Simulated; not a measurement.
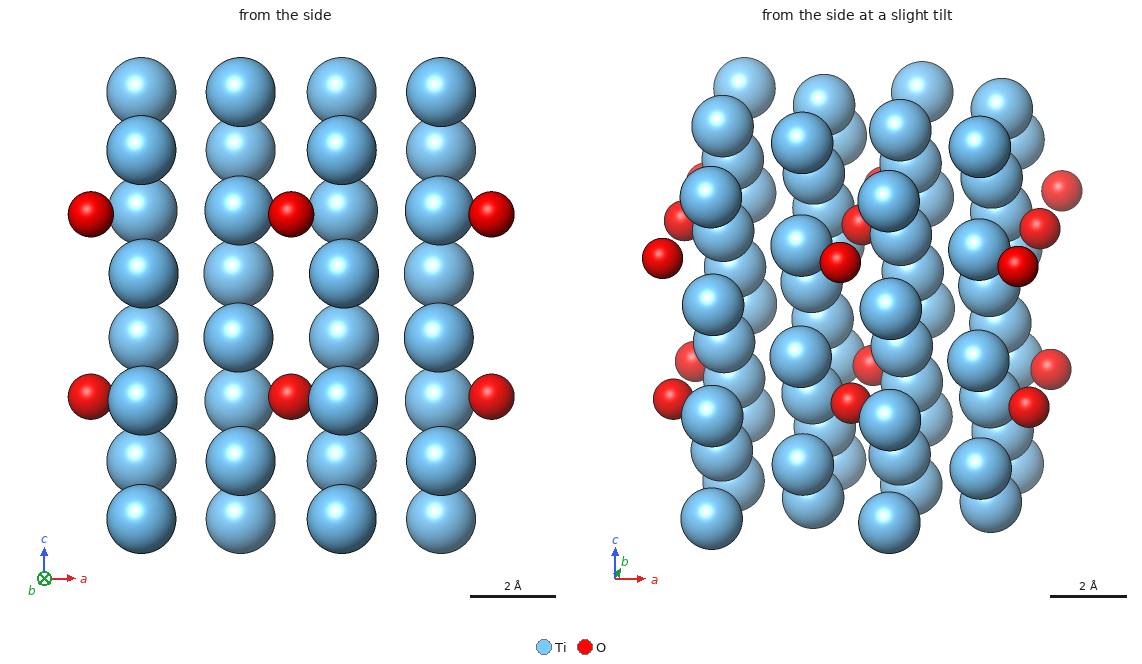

A spheres-only picture of a periodic slab, seen from the side and from the side at a slight tilt. The surface normal points up in side views; the vacuum is left out. 2×2 cells are drawn in the plane, with atoms at the edges repeated.

The cell holds 16 Ti, 2 O. The slab was cut from bulk Ti6O (P-31m).

Q: What is exposed at the top and at the bottom?

A: The top face ends in Ti, the bottom face in Ti. The two faces are alike.

Q: What is its extent along the surface normal?

A: About 10 Å from the lowest to the highest atom.

Q: Go down through the slab and list the planes.

A: Eight planes: Ti / Ti / Ti2O / Ti / Ti / Ti2O / Ti / Ti.

Q: Name the surface by its Miller indices.

A: (1 0 0).

It goes back to a structure based on an entry of the Crystallography Open Database, from which, or from its relaxed cell, a slab was cut. The atoms were relaxed in a fixed cell with DFT PBE, scalar-relativistic, plane waves, PAW.

The PBE relaxation behind this (18 atoms in its input) took 13 min on 2 threads of Intel Xeon Platinum 8488C (Sapphire Rapids), with a peak memory of 2.1 GiB. The host was shared, and the program was a development build.
